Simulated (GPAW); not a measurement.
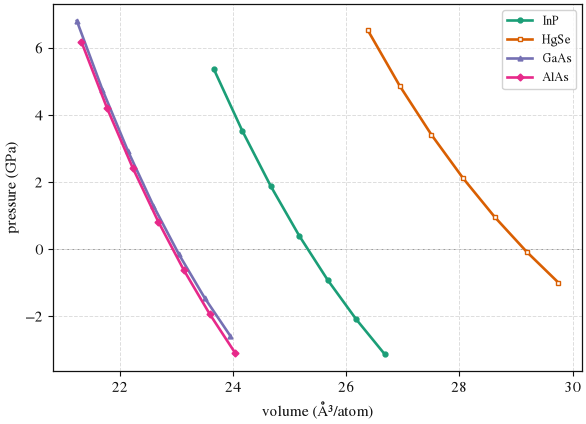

The picture above shows the pressure against volume, with one curve for each compound, for AlAs, GaAs, HgSe and InP (all in space group F-43m (No. 216)).

Calculation (GPAW 26.7.0): PAW DFT in plane waves, on a grid or in atomic orbitals, no spin polarisation; energies at scaled volumes of the given cell, shape and fractions fixed, counted from the fit's minimum, third-order Birch-Murnaghan fit. Level: WC.

- occupations: Fermi–Dirac
- smearing width: 0.05 eV
- potentials: PAW data sets made by gpaw setup for the functional
- wave cutoff: 600 eV

Settings that differ: InP: k mesh 6×6×6; HgSe: k mesh 6×6×6; GaAs: k mesh 8×8×8; AlAs: k mesh 8×8×8.

Order the curves by fitted equilibrium volume, smallest first.

AlAs 22.925, GaAs 22.989, InP 25.327, HgSe 29.153 Å³/atom.

Order the curves by fitted bulk modulus, smallest first.

HgSe 51.0, InP 67.6, GaAs 70.5, AlAs 72.7 GPa.

For InP: what does the pressure do across the range?

It falls from 5.36 GPa at volume 23.66 Å³/atom to −3.14 GPa at 26.68 Å³/atom, and changes sign near 25.32 Å³/atom.

Limits of the calculation: spin-orbit coupling left out, heavy elements (HgSe).

Cost: 4 timed runs behind this (WC equation of state; inputs of 2 atoms) took 38 to 80 s of wall time each, on one thread of various AMD EPYC, Arm Neoverse and Intel Xeon processors. The hosts were shared, so the times are rough.
